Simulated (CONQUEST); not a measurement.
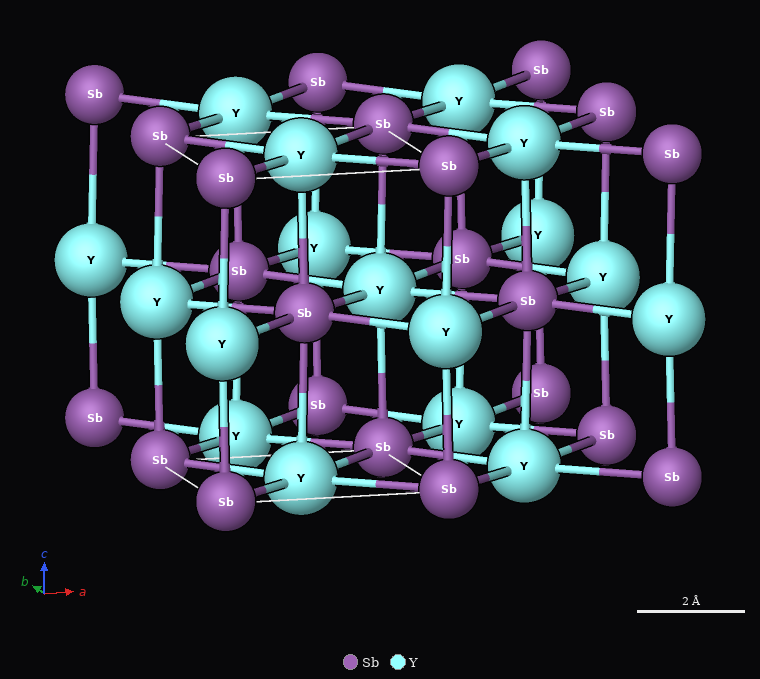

The structure as given in the input (ball-and-stick view of the cell of the calculation, repeated 2 × 2 × 1, seen slightly off an axis).

**YSb: density-of-states run**

- system: YSb (P1, 4 atoms in the cell)
- method: Kohn-Sham DFT of a periodic cell, revPBE, PseudoDojo NC PBE, no spin polarisation (CONQUEST 1.3)

The structure derives from an entry of the Crystallography Open Database. It belongs to a series of runs on one base structure; here: atoms moved at random by about 0.1 A.

Input file
```
IO.Title YSb
IO.Coordinates coords.dat
IO.FractionalAtomicCoords T
IO.Iprint 2
IO.Iprint_init 1
General.NumberOfSpecies 2
General.PseudopotentialType hamann
General.FunctionalType 102
General.DifferentFunctional T
AtomMove.TypeOfRun static
AtomMove.FullStress T
Grid.GridCutoff 100
DM.SolutionMethod diagon
Diag.MPMesh T
Diag.GammaCentred T
Diag.MPMeshX 4
Diag.MPMeshY 4
Diag.MPMeshZ 3
Diag.kT 0.00183747
minE.SCTolerance 1e-6
SC.MaxIters 100
IO.AtomChargeOutput T
IO.writeDOS T
IO.write_proj_DOS T
IO.DumpChargeDensity T
IO.DumpESPot T
%block ChemicalSpeciesLabel
1 121.750 Sb
2 88.910 Y
%endblock
```

Hardware: 1 thread of AMD EPYC (Zen 3), 200 GiB of memory available, shared host.

Command:
```bash
Conquest, then PostProcessCQ with the Process lines added to Conquest_input
```

Log
```
Simulation cell dimensions:     8.2713 a0 x     8.2713 a0 x    11.6974 a0

      Atomic coordinates (a0)
         Atom         X         Y         Z  Species
            1    0.1040    8.2615    0.0685        1
            2    4.2397    4.1259    5.9172        1
            3    4.1226    4.1632   11.6246        2
            4    8.2583    0.0275    5.7759        2

         Monkhorst-Pack mesh:   4 x   4 x   3 gamma-centred
        This calculation includes non-local pseudopotentials,
         with a maximum core radius of      8.94382930

    Job title: YSb
    Job to be run: static calculation

    Ground state search:
      Support functions represented with PAO basis
      1:1 PAO to SF mapping
      Non-spin-polarised electrons
      Solving for the K matrix using diagonalisation
      Using Fermi-Dirac smearing

    Integration grid size:     40 x   40 x   60

    Integration grid spacing:  0.207 a0 x 0.207 a0 x 0.195 a0

    Number of species:  2
    --------------------------------------------------------
    |   #  mass (au)  Charge (e)  SF Rad (a0)  NSF  Label  |
    --------------------------------------------------------
    |   1    121.750      15.000        7.651   18  Sb     |
    |   2     88.910      11.000        9.305   19  Y      |
    --------------------------------------------------------
          SCF tolerance:                 0.00000100
          SCF iterations:               100

    The functional used will be GGA revPBE98

           radial cut-off to be used is taken to be max PAO cut-off radius for this species:    7.435009

           greatest ang. mom. for making density from PAOs:  2

           radial cut-off to be used is taken to be max PAO cut-off radius for this species:    8.943829

           greatest ang. mom. for making density from PAOs:  2
    Minimum blocs/proc is     1500. Maximum blocs/proc is     1500
    set_atom_dens: In set_atomic_density, electrons :      52.000000000000
 matrix_size & matrix_size_padH =           74          74

    Screened ion int: energy:    -195.070402029459 Ha

    new_SC_potl: Starting.  Tolerance:  0.10000E-05

    PulayMixSC: Starting Pulay mixing, A_up =  0.500 A_dn =  0.500
    PulayMixSC: Spin non-polarised calculation.
          Harris-Foulkes Energy            :      -263.744124280089295 Ha
          GroundState Energy (E-(1/2)TS)   :      -263.744180882416288 Ha
          Free Energy (E-TS)               :      -263.744237484743223 Ha
          DFT Total Energy                 :      -263.718811562830069 Ha
          Total number of electrons        :        51.999999999999432
    PulayMixSC: Pulay iteration     1 residual:              0.13846E-02
          Harris-Foulkes Energy            :      -263.732730343191747 Ha
          GroundState Energy (E-(1/2)TS)   :      -263.732881229869179 Ha
          Free Energy (E-TS)               :      -263.733032116546610 Ha
          DFT Total Energy                 :      -263.731941198874495 Ha
          Total number of electrons        :        52.000049149104058
    PulayMixSC: Pulay iteration     2 residual:              0.48864E-03
          Harris-Foulkes Energy            :      -263.732618302533353 Ha
          GroundState Energy (E-(1/2)TS)   :      -263.732745631504656 Ha
          Free Energy (E-TS)               :      -263.732872960476016 Ha
          DFT Total Energy                 :      -263.732671637145756 Ha
          Total number of electrons        :        52.000078165804837
    PulayMixSC: Pulay iteration     3 residual:              0.20904E-03
          Harris-Foulkes Energy            :      -263.732732068448513 Ha
          GroundState Energy (E-(1/2)TS)   :      -263.732864530661971 Ha
          Free Energy (E-TS)               :      -263.732996992875371 Ha
          DFT Total Energy                 :      -263.732733645434337 Ha
          Total number of electrons        :        52.000097366063045
    PulayMixSC: Pulay iteration     4 residual:              0.53764E-04
          Harris-Foulkes Energy            :      -263.732742497152969 Ha
          GroundState Energy (E-(1/2)TS)   :      -263.732872940834397 Ha
          Free Energy (E-TS)               :      -263.733003384515825 Ha
          DFT Total Energy                 :      -263.732742146801002 Ha
          Total number of electrons        :        52.000100385506940
    PulayMixSC: Pulay iteration     5 residual:              0.43689E-05
          Harris-Foulkes Energy            :      -263.732741316905162 Ha
          GroundState Energy (E-(1/2)TS)   :      -263.732872113519477 Ha
          Free Energy (E-TS)               :      -263.733002910133735 Ha
          DFT Total Energy                 :      -263.732741279968764 Ha
          Total number of electrons        :        52.000102627146376
    PulayMixSC: Pulay iteration     6 residual:              0.14545E-05
          Harris-Foulkes Energy            :      -263.732741573360897 Ha
          GroundState Energy (E-(1/2)TS)   :      -263.732872228371946 Ha
          Free Energy (E-TS)               :      -263.733002883382937 Ha
          DFT Total Energy                 :      -263.732741573443150 Ha
          Total number of electrons        :        52.000102443231832
    PulayMixSC: Pulay iteration     7 residual:              0.10177E-06
    PulayMixSC: Reached SCF tolerance of  0.10177E-06 after      7 iterations
      | Number of electrons      =        52.000102
      |* band energy as 2Tr[K.H] =       -49.513164659805703 Ha
      |  screened ion-ion energy =      -195.070402029459046 Ha
      |  Ha correction           =         0.508069848467631 Ha
      |  XC correction           =       -19.657244733821564 Ha
      | GS Energy as E-(1/2)TS   =      -263.732872228371946 Ha
      | Free Energy as E-TS      =      -263.733002883382937 Ha
      |* Harris-Foulkes energy   =      -263.732741573360897 Ha
      |* DFT total energy        =      -263.732741573443150 Ha
      |  estimated accuracy      =         0.000000000082252 Ha
    get_E_and_F: Change in energy during last step of electronic optimisation: -0.25646E-06

    BIBLIOGRAPHY: Please consider citing the following references in the conquest.bib file

    CONQUEST:         Bowler2002pt, Miyazaki2004, Nakata2020
    Basis:            Bowler2019
    DM:               Bowler:2006xr
    Pseudopotentials: Hamann2013, Bowler2019
    XC functional:    Zhang1998

    Warnings written to file Conquest_warnings; please check
```

File coords.dat
```
    8.2713141946     0.0000000000     0.0000000000
    0.0000000000     8.2713141946     0.0000000000
    0.0000000000     0.0000000000    11.6974047114
4
  0.0125760000   0.9988160000   0.0058540000 1 T T T
  0.5125760000   0.4988160000   0.5058540000 1 T T T
  0.4984265000   0.5033255000   0.9937795000 2 T T T
  0.9984265000   0.0033255000   0.4937795000 2 T T T
```

File PostProcessCQ.log
```
CONQUEST charge density conversion and STM image simulation

D. R. Bowler (UCL) and A. Nakata (NIMS)

  Creating projected density of states (pDOS); also generating DOS

  Calculating density of states (DOS)
    Reading k-points from eigenvalues file, not setting from input file
    Fermi level:     -0.20134 Ha   (=    -5.479 eV)
  Reading bands between   -0.100E+13Ha and    0.100E+13Ha
  Bands     1 to    74 were written out by CONQUEST
  DOS lower limit set by user:     -1.00130 Ha
  DOS upper limit set by user:      0.29870 Ha
  Sigma set by user:     0.003000 Ha
  Dividing DOS into   401 bins of width     0.003310 Ha
 iDOS_low is    17.999999994600092
  DOS between      -1.013 Ha and Ef integrates to       16.000 electrons
  DOS between      -1.013 Ha and       0.311 Ha integrates to       56.826 electrons

  Calculating projected density of states (DOS)
    Resolving in l
    Producing pDOS for all atoms in cell
  Opening block file: hilbert_make_blk.dat
  Original run on        1 processors
  Results of integrating pDOS between      -1.013 and       0.311 Ha (electrons per atom).
       Atom       Total        l=0        l=1        l=2
          1       5.695      1.718      3.853      0.124
          2       5.695      1.718      3.853      0.124
          3       2.305      0.300      0.509      1.496
          4       2.305      0.300      0.509      1.496
  Integrated pDOS:      16.000 electrons
```

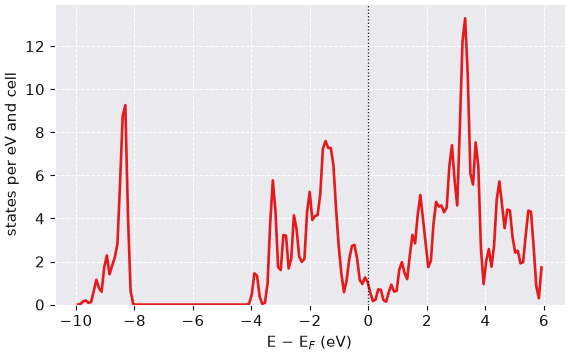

Density of states from the levels on the mesh of the run, whose fine structure reflects that mesh, with energies from the Fermi level of the run. At the top of the window the curve may fall because the computed bands end.

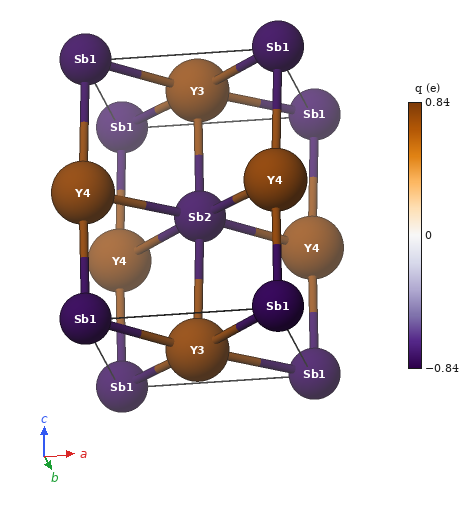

Mulliken charges, as the colour of each atom (ball-and-stick view of the cell of the calculation, seen at an oblique angle; atoms are numbered from 1 in the order of the input). By element: Sb −0.80 and Y +0.80 e.

Results in brief

- outcome: converged
- space group (tolerance 0.01 Å): P1 (1)
- electrons treated: 52
- free energy: −7176.5406 eV
- Fermi energy of the self-consistent step: −5.479 eV
- gap on the k-point mesh: none (metallic)
- wall time: 63 s
- peak memory: 0.73 GiB

Remarks

Further notes kept with the run: read_and_write: Functional in input file differs to pseudopotential but proceeding: 102 101. Points of doubt noted for this run: potential of other functional.
